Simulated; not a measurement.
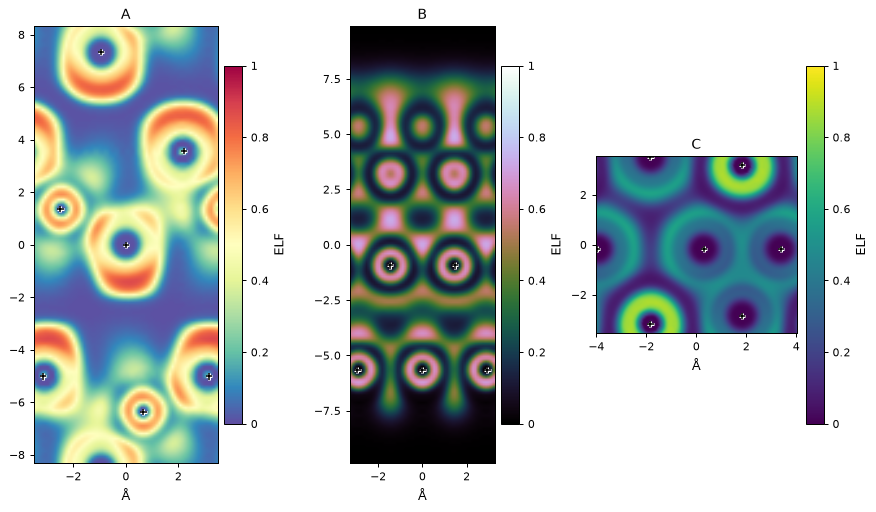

The electron localisation function of 3 systems, each on a plane through atoms (crosses mark nuclei in the plane).

Computed with an electronic-structure code, DFT PBE, scalar-relativistic, plane waves, PAW.

System 1: Ti (slab), the (010) plane of the calculation cell, a cut from vacuum to vacuum. Computed without spin polarisation.

System 2: BaSn3, the (001) plane of the conventional cell. Space group P6₃/mmc.

System 3: Te2W, the (010) plane of the conventional cell. Space group Pnma.

```cif
data_structure
_symmetry_space_group_name_H-M 'P 1'
_symmetry_Int_Tables_number 1
_cell_length_a 6.3212
_cell_length_b 3.5028
_cell_length_c 15.9320
_cell_angle_alpha 90.000
_cell_angle_beta 90.000
_cell_angle_gamma 90.000
_cell_volume 352.76
loop_
_atom_site_label
_atom_site_type_symbol
_atom_site_fract_x
_atom_site_fract_y
_atom_site_fract_z
_atom_site_occupancy
Te1 Te 0.92792 0.25000 0.90753 1
Te2 Te 0.57208 0.75000 0.40753 1
Te3 Te 0.92065 0.75000 0.63156 1
Te4 Te 0.57935 0.25000 0.13156 1
Te5 Te 0.42768 0.25000 0.59247 1
Te6 Te 0.07232 0.75000 0.09247 1
Te7 Te 0.42089 0.75000 0.86844 1
Te8 Te 0.07911 0.25000 0.36844 1
W1 W 0.67779 0.75000 0.00672 1
W2 W 0.82221 0.25000 0.50672 1
W3 W 0.32245 0.25000 0.99328 1
W4 W 0.17755 0.75000 0.49328 1
```

Question: Match each panel to its system.

Answer: Panel A is system 3, Te2W: the plane holds Te and W. Te–W (2.84 Å): the ELF peaks at about 0.75 between the atoms. Panel B is system 1, Ti: the plane holds Ti. Panel C is system 2, BaSn3: the plane holds Ba and Sn. Sn–Sn (3.09 Å): the ELF is about 0.50 at the midpoint.

Wall times: PBE cell relaxation (2 runs, 8 to 12 atoms), 39 s to 15 min each on 4 to 8 threads; PBE relaxation (12 atoms), 21 min on one thread. They ran on AMD EPYC 7R13 (Zen 3) or Arm Neoverse V1. Launch command of the longest: `dft run input.yaml --threads 1 --pin off --max-ram 2560MiB --backend cpu --events-out ev --progress --plain --runs-dir out`. The times give a sense of scale, and aren't a controlled comparison. The hosts were shared with other jobs. The program was a development build.
